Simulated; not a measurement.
```
Sb Fe
1.0
     4.06000    0.00000    0.00000
    -2.03000    3.51606    0.00000
     0.00000    0.00000    5.13000
Sb Fe
2 2
Direct
  0.66667 0.33333 0.75000
  0.33333 0.66667 0.25000
  0.00000 0.00000 0.50000
  0.00000 0.00000 0.00000
```

Space group P6₃/mmc; computed pressure about −4 GPa in this cell; spin-polarised.

These are results of Kohn-Sham DFT of a periodic cell, PBE, built-in PAW, not measurements.

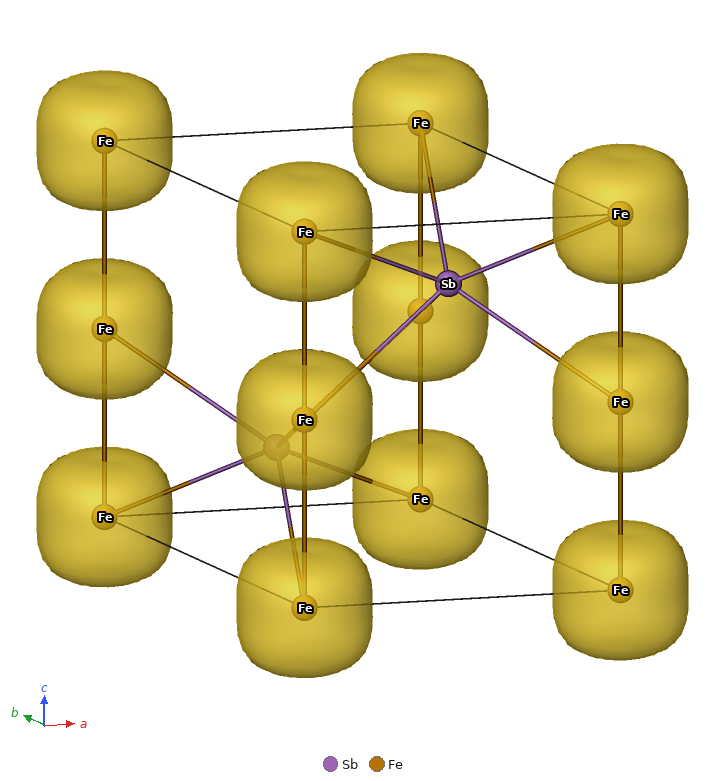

FeSb. Isosurface of the spin density at +0.08 e/Å³ (yellow), seen at an oblique angle. Sticks mark near contacts.

> Where is the spin, and how is it ordered?

The spin density sits on Fe: +1.7 μB (×2) in one cell of 4 atoms, with smaller moments on other sites: Sb (up to −0.07 μB): parallel moments (a ferromagnetic arrangement) in this solution. The cell of the calculation (4 atoms) carries 3.1 μB of net spin moment.

The PBE single point behind this (4 atoms in its input) needed 7.1 s (wall time) on 2 threads of Intel Xeon Platinum 8488C (Sapphire Rapids), with a peak memory of 0.52 GiB. The host was shared with other jobs. The program was a development build.
